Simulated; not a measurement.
System: TiAl, space group P-6m2 (No. 187).

Structure:
```yaml
crystal:
  lattice:
    - [2.86726, 0.00000, 0.00000]
    - [-1.43363, 2.48312, 0.00000]
    - [0.00000, 0.00000, 4.67808]
  atoms:
    - { symbol: Ti, position: [0.00000, 0.00000, 0.00000] }
    - { symbol: Al, position: [0.33333, 0.66667, 0.50000] }
```

How it was computed, with an electronic-structure code: homogeneous strain of a crystal along one Voigt pattern with engineering shear, fractional coordinates fixed, by plane-wave density functional theory with PAW datasets, free energies less that of the undisturbed cell, pressure positive in compression; scalar-relativistic. Level: r2SCAN, no spin polarisation.

- wave cutoff: 500 eV
- k mesh: 18×18×10
- occupations: Gaussian
- smearing width: 0.15 eV
- k shift: (0, 0, 0) (mesh steps)
- start: as given
- strain pattern: (1, 0, 0, 0, 0, 0) (xx yy zz yz xz xy with engineering shear)

What does the calculation give for the energy change, tensile stress summed over the strain pattern and pressure against strain? The strain takes the values −0.0200, −0.0150, −0.0100, −0.0050, 0.0000, 0.0050, 0.0100, 0.0150, 0.0175, 0.0200.

The energy change is 2.73 meV/atom at strain −0.0200 and 4.49 meV/atom at 0.0200; the lowest computed point is at strain −0.0050 (−0.03 meV/atom). The tensile stress summed over the strain pattern rises from −3.188 GPa at strain −0.0200 to 3.761 GPa at 0.0200, and changes sign near −0.0028. The pressure falls from 1.096 GPa at strain −0.0200 to −3.071 GPa at 0.0200, and changes sign near −0.0102. The slope of stress against strain at the start, which at zero pressure is the clamped-ion constant C11, is 174 GPa.

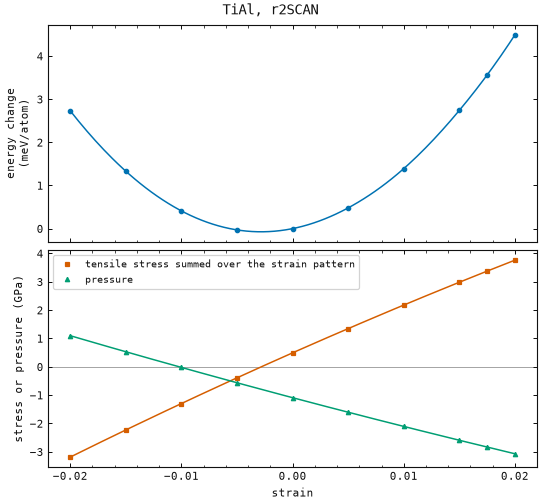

Limits of the calculation: reference crystal is not relaxed.

Run times: 10 of the runs behind this (r2SCAN single point; inputs of 2 atoms) took 18 to 41 s of wall time each (median 19 s), on one thread of Intel Xeon 6975P-C (Granite Rapids) or Intel Xeon at 2.5 GHz (Skylake/Cascade Lake). Launch command: `dft run input.yaml --threads 1 --pin off --max-ram 2560MiB --backend cpu --events-out ev --progress --plain --runs-dir out`. The hosts were shared with other jobs. The program was a development build.
